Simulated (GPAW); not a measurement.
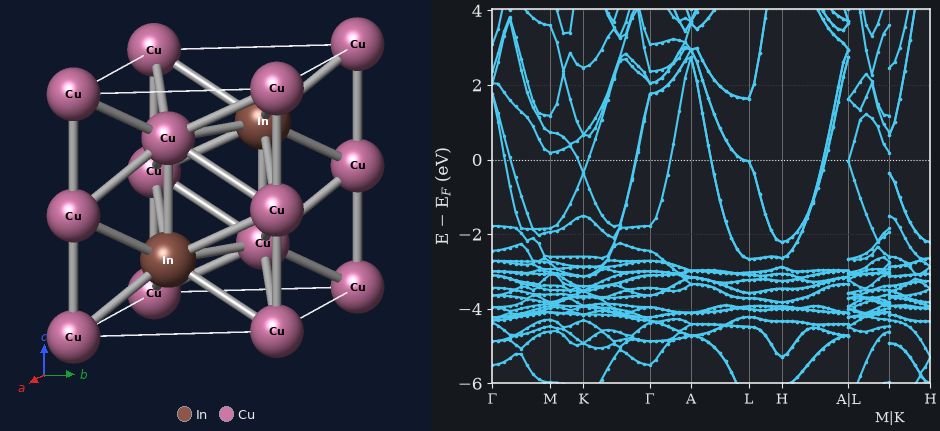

Describe the figure.

Band structure of Cu₂In, space group P6_3/mmc (No. 194), 6 atoms in the cell (a = 4.294 Å, c = 5.233 Å (hexagonal axes)), beside the structure. Level of theory: LDA, the program's PAW data sets (release 1.2.1) made for this functional, no spin polarisation, no spin-orbit coupling, 5×5×4 k mesh, 600 eV cutoff, Fermi-Dirac smearing of 0.05 eV; code GPAW 26.7.0. Energies are counted from the Fermi level.

A metal: 4 bands cross the Fermi level along this path. At M the nearest levels lie 1.84 eV below and 0.18 eV above the Fermi level.

Spin-orbit coupling is left out, which matters for In. The k mesh is thin for a metal, so its Fermi level is uncertain. Bands are joined in order of energy, so crossings between the computed points show as kinks or gaps.

Run time: the LDA band structure behind this (6 atoms in its input) took 4.2 min of wall time on one thread of Arm Neoverse V2. The host was shared with other jobs, which can slow a run.
